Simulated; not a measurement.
System: AlNi.

The calculation's input:

```
crystal:
  lattice:
    - [2.0213280871, -2.0213497883, 0.0]
    - [2.0213280871, 2.0213497883, 0.0]
    - [0.0, 0.0, 2.8694088109]
  atoms:
    - { symbol: Al, position: [-3.756e-07, -0.0699641973, -0.0697007688] }
    - { symbol: Ni, position: [0.5, 0.5, 0.5] }
basis:
  ecutwfc: 420
kpoints:
  mp_grid: { grid: [20, 20, 20] }
hamiltonian:
  xc: pbesol
scf:
  occupations: { method: gaussian, width: 0.15 }
output:
  forces: true
  stress: true
  eigenvalues: true
  write_density: true
  write_potential: true
  elf: true
  volumetric_format: npy
```

Run with:

```sh
dft run input.yaml --threads 2 --pin off --max-ram 5120MiB --backend cpu --events-out ev --progress --plain --runs-dir out
```

Below, planes, directions and counts refer to the standardised cell (a = 2.86 Å, b = 4.05 Å, c = 4.05 Å, α = 90.22°, β = 90.00°, γ = 90.00°).

Space group Pm (the run itself found P1); a structure from a database of computed crystals, not necessarily the ambient phase; changed on purpose from its base cell (atom 1 (Al) moved by (-0.200, -0.200) A along [1 1 0] and z); not relaxed (largest force 2.0 eV/Å); computed pressure about 6 GPa in this cell; computed without spin polarisation.

These are results of DFT PBEsol, scalar-relativistic, plane waves, PAW, not measurements.

### What will maps of the valence pseudo-density and electron localisation function show?

Al–Ni (2.25 Å): ρ at the midpoint is about 0.44 e/Å³; the ELF is about 0.40 at the midpoint.

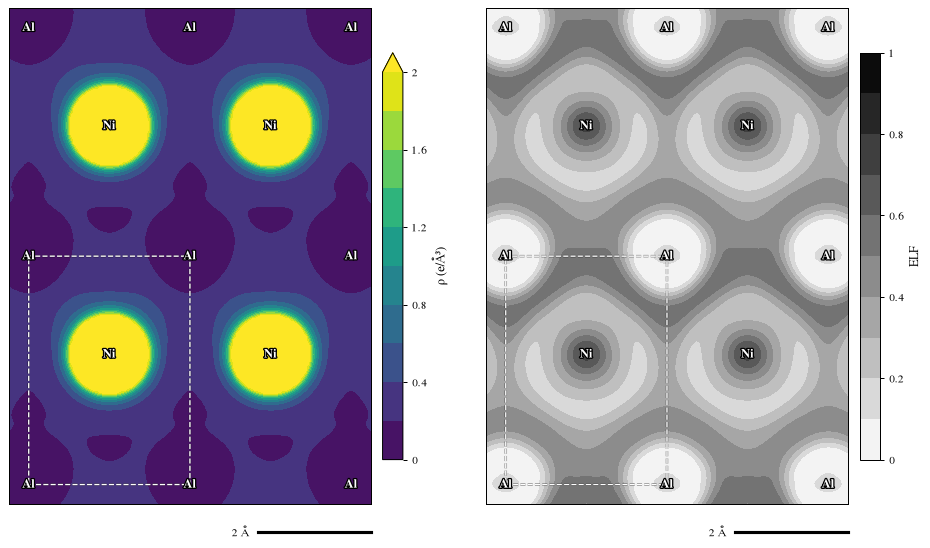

Computed valence pseudo-density and electron localisation function on the (010) plane of the standardised cell, in this order. 

The density is the valence pseudo-density of a PAW calculation; it isn't the true density close to the nuclei.

The PBEsol single point behind this (2 atoms in its input) took 64 s of wall time on 2 threads of Arm Neoverse V2, with a peak memory of 1.7 GiB. The host was shared, and the program was a development build.
